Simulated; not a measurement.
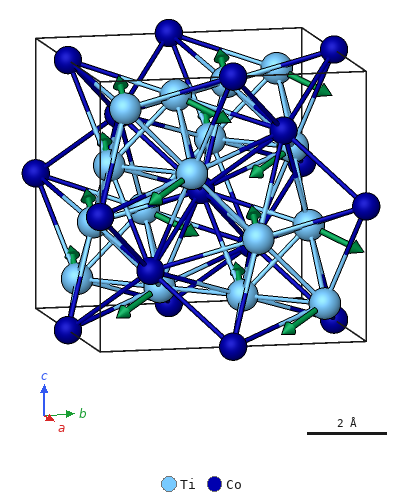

The lowest optical mode of solid Ti2Co, space group Fd-3m (No. 227), at the zone centre. The green arrows are the displacements of the atoms (eigenvector over the root of the mass), of arbitrary overall length and sign. The picture is a ball-and-stick view of the conventional cell (4 times the calculation's cell), seen slightly off an axis. Lengths and directions refer to the drawn axes.

All numbers below come from DFT PBEsol, scalar-relativistic, plane waves, PAW.

Input
```yaml
crystal:
  lattice:
    - [0.0, 3.4908822152, 3.4908822152]
    - [3.4908822152, 0.0, 3.4908822152]
    - [3.4908822152, 3.4908822152, 0.0]
  atoms:
    - { symbol: Ti, position: [0.125, 0.125, 0.125] }
    - { symbol: Ti, position: [0.625, 0.125, 0.125] }
    - { symbol: Ti, position: [0.125, 0.125, 0.625] }
    - { symbol: Ti, position: [0.125, 0.625, 0.125] }
    - { symbol: Co, position: [0.5, 0.5, 0.5], spin: 1.1 }
    - { symbol: Co, position: [0.75, 0.75, 0.75], spin: 1.1 }
basis:
  ecutwfc: 420
kpoints:
  mp_grid: { grid: [10, 10, 10] }
hamiltonian:
  xc: pbesol
scf:
  occupations: { method: gaussian, width: 0.2 }
output:
  eigenvalues: true
  populations: true
magnetization:
  spin_polarized: true
phonons:
  method: dfpt
  eigenvectors: true
```

Run as
```bash
dft run input.yaml --threads 2 --pin off --max-ram 6144MiB --backend cpu --events-out ev --progress --plain --runs-dir out
```

The frequencies depend somewhat on the k-mesh and the smearing.

**Is the structure stable against all modes at this point?**

No. This is the T₂u mode (triply degenerate; one member of the set is drawn) at 17.7i meV, the lowest optical level, silent by symmetry (neither infrared- nor Raman-active). The Co atoms stay at rest; atoms of one kind move against one another, with no net shift of their sublattice. The frequency is imaginary, so the structure is unstable against this distortion. Freezing in the drawn pattern lowers the space group from Fd-3m to Ima2 (No. 46). In all, 2 levels are unstable: T₂u 143i cm⁻¹, E_u 104i cm⁻¹.
